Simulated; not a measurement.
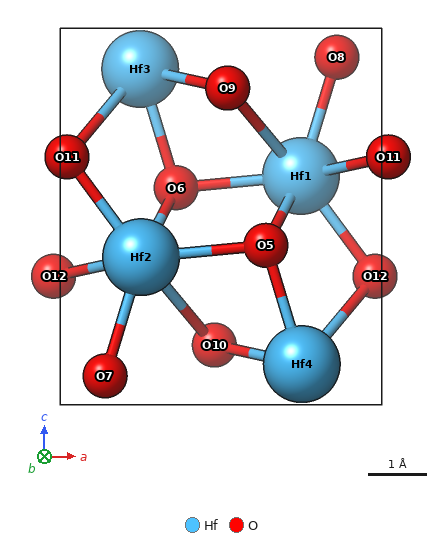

Fig. 1: The structure of the first run (ball-and-stick view of the cell of the calculation, along the b axis; atoms are numbered from 1 in the order of the input). An atom can appear more than once, as a periodic image.

# HfO₂: one change and its effect

System: HfO₂ (12 atoms in the cell).
Method of the first run: Kohn-Sham DFT of a periodic cell, PBE, built-in PAW, no spin polarisation.

The structure derives from a Materials Project entry. Text and figures count atoms from 1; the logs count them from 0 in places.

### The input, the first run
```yaml
crystal:
  lattice:
    - [5.556395, 0.0, 0.0]
    - [0.0, 3.333597, 0.0]
    - [0.0, 0.0, 6.504995]
  atoms:
    - { symbol: Hf, position: [0.748682, 0.75, 0.607871] }
    - { symbol: Hf, position: [0.251318, 0.25, 0.392129] }
    - { symbol: Hf, position: [0.248682, 0.75, 0.892129] }
    - { symbol: Hf, position: [0.751318, 0.25, 0.107871] }
    - { symbol: O, position: [0.639499, 0.25, 0.4234] }
    - { symbol: O, position: [0.360501, 0.75, 0.5766] }
    - { symbol: O, position: [0.139499, 0.25, 0.0766] }
    - { symbol: O, position: [0.860501, 0.75, 0.9234] }
    - { symbol: O, position: [0.520794, 0.25, 0.841453] }
    - { symbol: O, position: [0.479206, 0.75, 0.158547] }
    - { symbol: O, position: [0.020794, 0.25, 0.658547] }
    - { symbol: O, position: [0.979206, 0.75, 0.341453] }
hamiltonian:
  xc: pbe
  pseudopotentials: { kind: paw }
kpoints:
  mp_grid: { grid: [4, 6, 3] }
scf:
  occupations: { method: fermi_dirac, width: 0.05 }
output:
  forces: true
  stress: true
  eigenvalues: true
relax:
  f_tol: 0.01
  max_steps: 40
  cell: { stress_tol: 0.05 }
```

Command:
```bash
dft run input.yaml --threads 4 --pin off --max-ram 11264MiB --backend cpu --events-out ev --progress --plain --runs-dir out
```

Hardware: 4 threads of Arm Neoverse V2, 24 GiB of memory available, shared host.

### Output, shortened to warnings, some set-up lines, iterations and results (the first run)
```
Basis set: ecut = 420 eV, 2361 PW (Γ), exchange–correlation on 80×48×90 points (8 copies of the dense FFT grid, shifted against one another)
Symmetry: 8 space group operations
k-points: 24 of 72
Initial density: superposition of atomic densities (neutral atoms: chi_scale 0, normalization atom), corrected by the library's trained network
[...]
SCF iter   1: F=—  HF=-67445.066908 eV  |F-HF|=—  |Δ(HF+E_count)|=         —  Δρ=3.92e-3  dr2=1.85e-2  ethr=1.77e-3  ⟨swp⟩=5.0  Hψ=6828  notcnv=0  defer=63
SCF iter   2: F=—  HF=-67445.065308 eV  |F-HF|=—  |Δ(HF+E_count)|=   1.60e-3  Δρ=2.02e-3  dr2=3.37e-3  ethr=1.22e-5  ⟨swp⟩=2.0  Hψ=3963  notcnv=0  defer=88
SCF iter   3: F=—  HF=-67445.065682 eV  |F-HF|=—  |Δ(HF+E_count)|=   3.74e-4  Δρ=8.53e-4  dr2=1.01e-3  ethr=2.22e-6  ⟨swp⟩=2.0  Hψ=2666  notcnv=0  defer=88
SCF iter   4: F=—  HF=-67445.065710 eV  |F-HF|=—  |Δ(HF+E_count)|=   2.75e-5  Δρ=2.01e-4  dr2=3.56e-5  ethr=6.67e-7  ⟨swp⟩=2.0  Hψ=3351  notcnv=0  defer=88
SCF iter   5: F=—  HF=-67445.065561 eV  |F-HF|=—  |Δ(HF+E_count)|=   1.48e-4  Δρ=6.88e-5  dr2=4.48e-6  ethr=2.34e-8  ⟨swp⟩=2.0  Hψ=3817  notcnv=0  defer=88
[... 43 lines ...]
SCF iter   3: F=—  HF=-67445.080395 eV  |F-HF|=—  |Δ(HF+E_count)|=   1.24e-6  Δρ=6.28e-6  dr2=2.91e-9  ethr=1.31e-11  ⟨swp⟩=2.0  Hψ=2762  notcnv=0
SCF iter   4: F=—  HF=-67445.080395 eV  |F-HF|=—  |Δ(HF+E_count)|=   2.08e-7  Δρ=5.20e-7  dr2=2.15e-10  ethr=1.92e-12  ⟨swp⟩=2.0  Hψ=3648  notcnv=0
SCF iter   5: F=-67445.080395 eV  HF=-67445.080395 eV  |F-HF|=1.46e-10  |Δ(HF+E_count)|=  1.46e-10  Δρ=3.02e-7  dr2=7.17e-11  ethr=1.00e-12  ⟨swp⟩=5.1  Hψ=9061  notcnv=0
SCF 7 converged in 5 iterations: F = -67445.080395 eV  dr2 = 7.17e-11
relax step   7: F+E_penalty+E_count = -67445.08039530 eV  Δ(F+E_penalty+E_count) = -6.472e-4 eV  max|allowed force component| = 4.603e-3 eV/Å  Δτ_max = 0.0000 Å  P = +0.017 …
basis re-selected at this cell: Δ(F+E_penalty+E_count) = -6.472e-4 eV, ΔP = +0.005 GPa vs the last step (what re-selecting the basis moved, of the pressure what is left beyond the Pulay correction that the steps carried, after the strain that the cell walked since its last selection, with what the …
SCF converged after 5 iterations
Free energy (F): -67445.080395 eV
Harris-Foulkes:  -67445.080395 eV  (|F-HF|=1.46e-10)
Internal energy: -67445.080395 eV  (E = F + TS)
E sigma→0 (E₀):  -67445.080395 eV
Fermi energy:    18.898334 eV
--- Per-component energies (eV) ---
  E_band       = 420.240853
  E_kinetic    = 3086.660925
  E_local      = -21406.045879  (includes V_loc(G=0)·N_el)
  E_nonlocal   = -4589.665793
  E_hartree    = 9864.423163
  E_xc         = -1791.662233
  E_vxc        = -1820.406747  (∫ρ·V_xc dr)
  E_paw        = -28970.379461  (= ΣΔE_a)
  E_vpaw       = 5420.831578  (= ΣTr[D̂ρ^β])
  E_aug_tail   = 0.019820  (compensation charges beyond the density's cutoff)
  E_ewald      = -23638.430937
  E_smearing   = -0.000000  (= −TS)
  E_closure    = -0.000000  (closes the sum)
  Σ components = -67445.080395   (vs F -67445.080395, Δ=0.00e0)
--- Forces (eV/Å), atoms counted from 1 ---
  atom   1  Hf     0.00460298    -0.00000000     0.00141520
  atom   2  Hf    -0.00460298     0.00000000    -0.00141520
  atom   3  Hf     0.00460298    -0.00000000    -0.00141520
  atom   4  Hf    -0.00460298     0.00000000     0.00141520
  atom   5  O     -0.00099107    -0.00000000     0.00158652
  atom   6  O      0.00099107     0.00000000    -0.00158652
  atom   7  O     -0.00099107     0.00000000    -0.00158652
  atom   8  O      0.00099107    -0.00000000     0.00158652
  atom   9  O     -0.00150724    -0.00000000     0.00117972
  atom  10  O      0.00150724     0.00000000    -0.00117972
  atom  11  O     -0.00150724    -0.00000000    -0.00117972
  atom  12  O      0.00150724     0.00000000     0.00117972
  max |Σ_I F_I| component: 1.73e-18 eV/Å
--- Stress (GPa, compression-positive) ---
       -0.011921      -0.000000      -0.000000
       -0.000000       0.044024       0.000000
       -0.000000       0.000000       0.017863
  P = ⅓ Tr σ = 0.0167 GPa (0.167 kbar)
--- Relaxed structure (5 steps of the walk, 5 accepted, 2 SCFs on fresh bases) ---
[...]
```

The input of the second run differs as follows (lines with − go, lines with + come):
```diff
-  mp_grid: { grid: [4, 6, 3] }
+  mp_grid: { grid: [5, 8, 4] }
```

Predict how the results change.

The energy doesn't change within 0.01 meV per atom. The number of SCF iterations is the same. The irreducible k-points go from 24 to 45.

### Output, shortened to warnings, some set-up lines, iterations and results (the second run)
```
Basis set: ecut = 420 eV, 2361 PW (Γ), exchange–correlation on 80×48×90 points (8 copies of the dense FFT grid, shifted against one another)
Symmetry: 8 space group operations
k-points: 45 of 160
Initial density: superposition of atomic densities (neutral atoms: chi_scale 0, normalization atom), corrected by the library's trained network
[...]
SCF iter   1: F=—  HF=-67445.067251 eV  |F-HF|=—  |Δ(HF+E_count)|=         —  Δρ=3.92e-3  dr2=1.85e-2  ethr=1.77e-3  ⟨swp⟩=5.1  Hψ=12758  notcnv=0  defer=125
SCF iter   2: F=—  HF=-67445.065572 eV  |F-HF|=—  |Δ(HF+E_count)|=   1.68e-3  Δρ=2.02e-3  dr2=3.37e-3  ethr=1.22e-5  ⟨swp⟩=2.0  Hψ=7374  notcnv=0  defer=171
SCF iter   3: F=—  HF=-67445.065947 eV  |F-HF|=—  |Δ(HF+E_count)|=   3.75e-4  Δρ=8.55e-4  dr2=1.02e-3  ethr=2.22e-6  ⟨swp⟩=2.0  Hψ=4932  notcnv=0  defer=171
SCF iter   4: F=—  HF=-67445.065973 eV  |F-HF|=—  |Δ(HF+E_count)|=   2.61e-5  Δρ=2.01e-4  dr2=3.55e-5  ethr=6.70e-7  ⟨swp⟩=2.0  Hψ=6359  notcnv=0  defer=171
SCF iter   5: F=—  HF=-67445.065821 eV  |F-HF|=—  |Δ(HF+E_count)|=   1.53e-4  Δρ=6.73e-5  dr2=4.28e-6  ethr=2.34e-8  ⟨swp⟩=2.0  Hψ=7141  notcnv=0  defer=171
[... 43 lines ...]
SCF iter   3: F=—  HF=-67445.080440 eV  |F-HF|=—  |Δ(HF+E_count)|=   1.26e-6  Δρ=5.98e-6  dr2=2.65e-9  ethr=1.16e-11  ⟨swp⟩=2.0  Hψ=5363  notcnv=0
SCF iter   4: F=—  HF=-67445.080441 eV  |F-HF|=—  |Δ(HF+E_count)|=   1.93e-7  Δρ=5.12e-7  dr2=2.17e-10  ethr=1.74e-12  ⟨swp⟩=2.0  Hψ=6840  notcnv=0
SCF iter   5: F=-67445.080441 eV  HF=-67445.080441 eV  |F-HF|=1.31e-10  |Δ(HF+E_count)|=  1.46e-10  Δρ=3.01e-7  dr2=6.79e-11  ethr=1.00e-12  ⟨swp⟩=5.1  Hψ=16847  notcnv=0
SCF 7 converged in 5 iterations: F = -67445.080441 eV  dr2 = 6.79e-11
relax step   7: F+E_penalty+E_count = -67445.08044052 eV  Δ(F+E_penalty+E_count) = -5.191e-4 eV  max|allowed force component| = 4.499e-3 eV/Å  Δτ_max = 0.0000 Å  P = +0.016 …
basis re-selected at this cell: Δ(F+E_penalty+E_count) = -5.191e-4 eV, ΔP = +0.005 GPa vs the last step (what re-selecting the basis moved, of the pressure what is left beyond the Pulay correction that the steps carried, after the strain that the cell walked since its last selection, with what the …
SCF converged after 5 iterations
Free energy (F): -67445.080441 eV
Harris-Foulkes:  -67445.080441 eV  (|F-HF|=1.31e-10)
Internal energy: -67445.080441 eV  (E = F + TS)
E sigma→0 (E₀):  -67445.080441 eV
Fermi energy:    18.906485 eV
--- Per-component energies (eV) ---
  E_band       = 420.250937
  E_kinetic    = 3086.659441
  E_local      = -21405.951065  (includes V_loc(G=0)·N_el)
  E_nonlocal   = -4589.665989
  E_hartree    = 9864.381212
  E_xc         = -1791.661969
  E_vxc        = -1820.406414  (∫ρ·V_xc dr)
  E_paw        = -28970.379137  (= ΣΔE_a)
  E_vpaw       = 5420.832105  (= ΣTr[D̂ρ^β])
  E_aug_tail   = 0.019820  (compensation charges beyond the density's cutoff)
  E_ewald      = -23638.482754
  E_smearing   = -0.000000  (= −TS)
  E_closure    = 0.000000  (closes the sum)
  Σ components = -67445.080441   (vs F -67445.080441, Δ=0.00e0)
--- Forces (eV/Å), atoms counted from 1 ---
  atom   1  Hf     0.00449894    -0.00000000     0.00136707
  atom   2  Hf    -0.00449894     0.00000000    -0.00136707
  atom   3  Hf     0.00449894    -0.00000000    -0.00136707
  atom   4  Hf    -0.00449894     0.00000000     0.00136707
  atom   5  O     -0.00101532     0.00000000     0.00152989
  atom   6  O      0.00101532     0.00000000    -0.00152989
  atom   7  O     -0.00101532     0.00000000    -0.00152989
  atom   8  O      0.00101532    -0.00000000     0.00152989
  atom   9  O     -0.00149804    -0.00000000     0.00120725
  atom  10  O      0.00149804     0.00000000    -0.00120725
  atom  11  O     -0.00149804    -0.00000000    -0.00120725
  atom  12  O      0.00149804     0.00000000     0.00120725
  max |Σ_I F_I| component: 4.34e-18 eV/Å
--- Stress (GPa, compression-positive) ---
       -0.011970      -0.000000      -0.000000
       -0.000000       0.042321       0.000000
       -0.000000       0.000000       0.018007
  P = ⅓ Tr σ = 0.0161 GPa (0.161 kbar)
--- Relaxed structure (5 steps of the walk, 5 accepted, 2 SCFs on fresh bases) ---
[...]
```

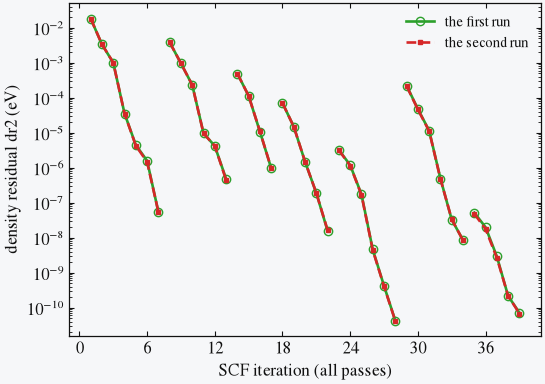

Fig. 2: Convergence of the two runs: density residual dr2 against the SCF iteration. A break in a curve parts two SCF passes. The first run takes 39 iterations in all, and the second run takes 39.

### The two runs side by side

| quantity | the first run | the second run |
| --- | --- | --- |
| outcome | converged | converged |
| free energy per atom (eV) | −5620.4234 | −5620.4234 |
| gap on the mesh (eV) | 3.44 | 3.44 |
| pressure (GPa) | 0.02 | 0.02 |
| largest force (eV/Å) | 0.005 | 0.005 |
| SCF iterations | 39 | 39 |
| irreducible k-points | 24 | 45 |

For both runs: Spin–orbit coupling is left out, which matters for Hf.
